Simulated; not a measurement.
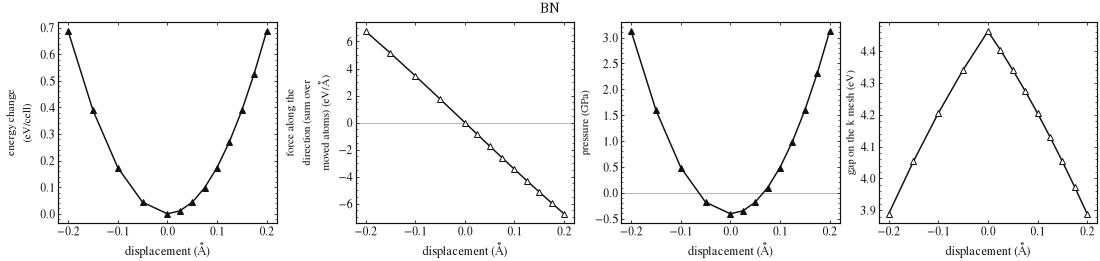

Calculation: one atom of a crystal moved along a line, all else fixed, by plane-wave density functional theory with PAW datasets, free energies less that of the undisturbed cell, pressure positive in compression; scalar-relativistic. Level: PBE, no spin polarisation.

- wave cutoff: 420 eV
- k mesh: 6×6×6
- occupations: Gaussian
- smearing width: 0.05 eV
- k shift: (0, 0, 0) (mesh steps)
- start: as given
- moved atom: 5
- direction: (0, 0, 1) (Cartesian unit vector)

The given structure:
```yaml
crystal:
  lattice:
    - [3.62600, 0.00000, 0.00000]
    - [0.00000, -3.62600, 0.00000]
    - [0.00000, 0.00000, -3.62600]
  atoms:
    - { symbol: B, position: [0.00000, 0.50000, 0.50000] }
    - { symbol: B, position: [0.50000, 0.00000, 0.50000] }
    - { symbol: B, position: [0.50000, 0.50000, 0.00000] }
    - { symbol: B, position: [0.00000, 0.00000, 0.00000] }
    - { symbol: N, position: [0.75000, 0.75000, 0.75000] }
    - { symbol: N, position: [0.25000, 0.25000, 0.75000] }
    - { symbol: N, position: [0.25000, 0.75000, 0.25000] }
    - { symbol: N, position: [0.75000, 0.25000, 0.25000] }
```

Energy change, force along the direction (sum over moved atoms), pressure and gap on the k mesh against displacement for BN, space group F-43m (No. 216).

The points at displacement −0.15, −0.05, 0.1 and 0.2 follow from computed ones by symmetry.

The energy rises on both sides of the starting structure, which is therefore a minimum along this path. The energy change is 0.6863 eV/cell at displacement −0.200 Å and 0.6863 eV/cell at 0.200 Å; the lowest computed point is at displacement 0.000 Å (0.0000 eV/cell). The force along the direction (sum over moved atoms) falls from 6.8 eV/Å at displacement −0.200 Å to −6.8 eV/Å at 0.200 Å, and changes sign near 0.000 Å. The pressure goes from 3.122 GPa at displacement −0.200 Å to 3.122 GPa at 0.200 Å, not monotonically, with a low of −0.407 GPa at 0.000 Å, and changes sign near −0.064 Å and 0.066 Å. The gap on the k mesh stays open and runs from 3.889 eV at displacement −0.200 Å to 3.889 eV at 0.200 Å, with its largest value, 4.462 eV, at 0.000 Å.

Note: reference crystal is not relaxed.

Cost: 9 of the runs behind this (PBE single point; inputs of 8 atoms) needed 2.2 to 3.3 s of wall time each (median 2.5 s), on 1 to 2 threads of Intel Xeon Platinum 8259CL (Skylake/Cascade Lake). Launch command of the longest: `dft run input.yaml --threads 2 --pin off --max-ram 5120MiB --backend cpu --events-out ev --progress --plain --runs-dir out`. The hosts were shared, and the program was a development build.
